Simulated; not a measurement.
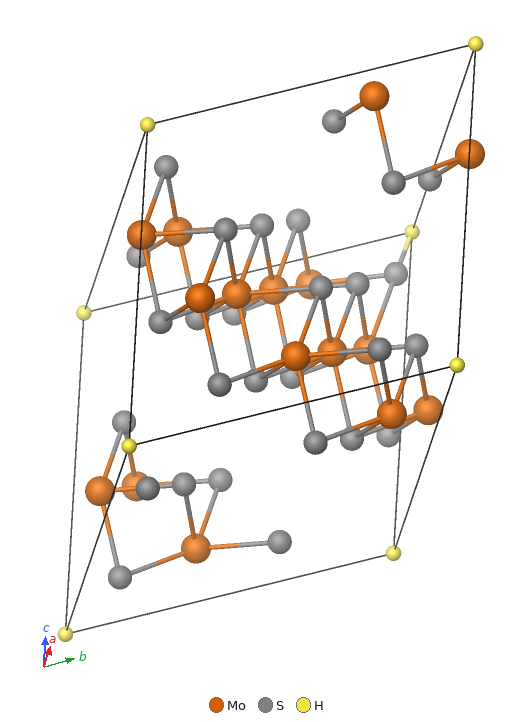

The image is a ball-and-stick drawing of a crystal, viewed from a general direction. The edges of the simulation cell are marked.

Characterise what is shown.

Chemical formula Mo12HS24. Space group: P1, with no symmetry beyond the lattice. One cell contains 12 Mo, 1 H, 24 S, 37 atoms in all. Mo bonds to six S in a distorted trigonal prismatic arrangement. Around each H lies one S. Some metal-metal contacts may not be counted. The contacts within bonding distance build Mo12HS24 layers parallel to (111).

The cell started as a structure listed in the Materials Project, repeated into a supercell with a point defect put in. The atoms were relaxed in a fixed cell with the program, DFT PBE+D3(BJ), scalar-relativistic, plane waves, PAW.

Run time: the PBE+D3(BJ) relaxation behind this (37 atoms in its input) took 25 min (wall time) on 4 threads of Arm Neoverse V1, with a peak memory of 3 GiB. The host was shared with other jobs. The program was a development build.
